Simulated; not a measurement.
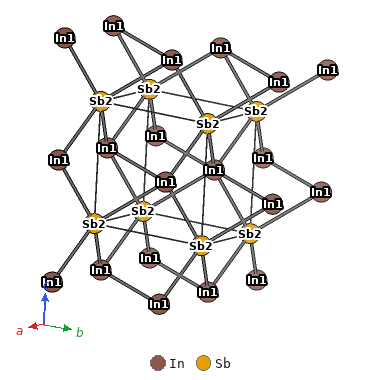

The system is InSb (I-4m2, No. 119; 2 atoms in the cell); the picture shows the reference structure. The energy is mapped over the lattice constants a and c of the conventional cell. The first coordinate is: lattice constant a (and b); the second: lattice constant c. Nothing is relaxed (symmetry fixes all fractional coordinates). The scan uses a 7 × 7 grid. Points are written as (first, second). Energies are in meV/atom, from the lowest grid point. All numbers below come from DFT PBE, scalar-relativistic, plane waves, PAW. Settings: cutoff 420 eV, k-mesh 16×16×16, gaussian smearing 0.15 eV, no spin polarisation.

Its coordinates:

```xyz
2
Lattice="-2.9582 2.9582 1.6178 2.9582 -2.9582 1.6178 2.9582 2.9582 -1.6178" Properties=species:S:1:pos:R:3 pbc="T T T"
In    2.9582    0.0000    0.8089
Sb    0.0000    0.0000    0.0000
```

Range: lattice constant a (and b) from 5.620 to 6.212 Å; lattice constant c from 2.847 to 3.624 Å.

What landscape does the calculation give?

Answer. The lowest grid point is at (5.916 Å, 3.236 Å). No other kind of well shows on this grid. The highest grid point, (5.620 Å, 2.847 Å), lies 308 meV/atom above the lowest. Round the minimum the valley is somewhat tilted: raising lattice constant a (and b) shifts the best value of lattice constant c downwards (coupling k₁₂/√(k₁₁k₂₂) about 0.4).

```csv
"lattice constant c ↓, lattice constant a (and b) →",5.620,5.719,5.818,5.916,6.015,6.114,6.212
3.624,60,49,50,62,83,112,146
3.494,50,31,26,32,48,72,103
3.365,49,22,9,10,20,39,65
3.236,63,27,7,0,4,17,39
3.106,100,55,26,12,10,19,36
2.977,175,119,82,60,51,53,62
2.847,308,242,195,163,144,134,131
```

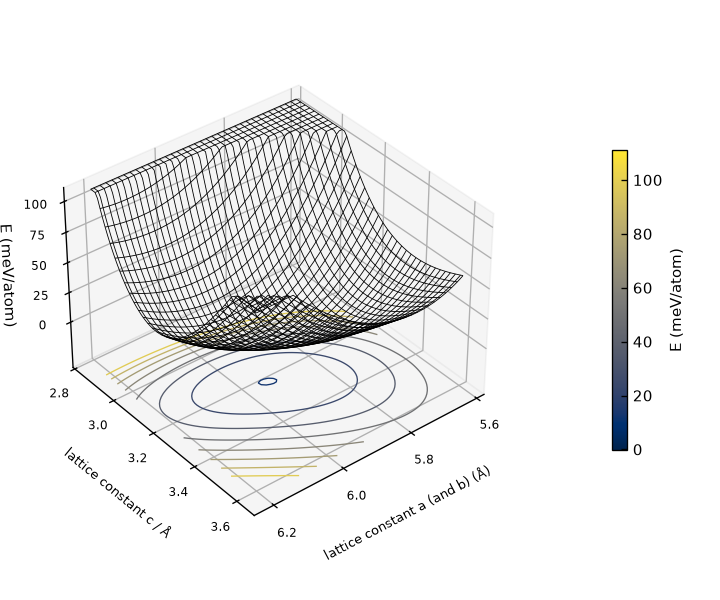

In the figure: a relief with its contours projected below, the highest walls cut off. Between grid points the surface is interpolated.

Time for the 49 points that were run: 12 min on 1 thread of Intel(R) Xeon(R) 6975P-C (Granite Rapids), on a shared host.

PAW datasets: the set soft_1.
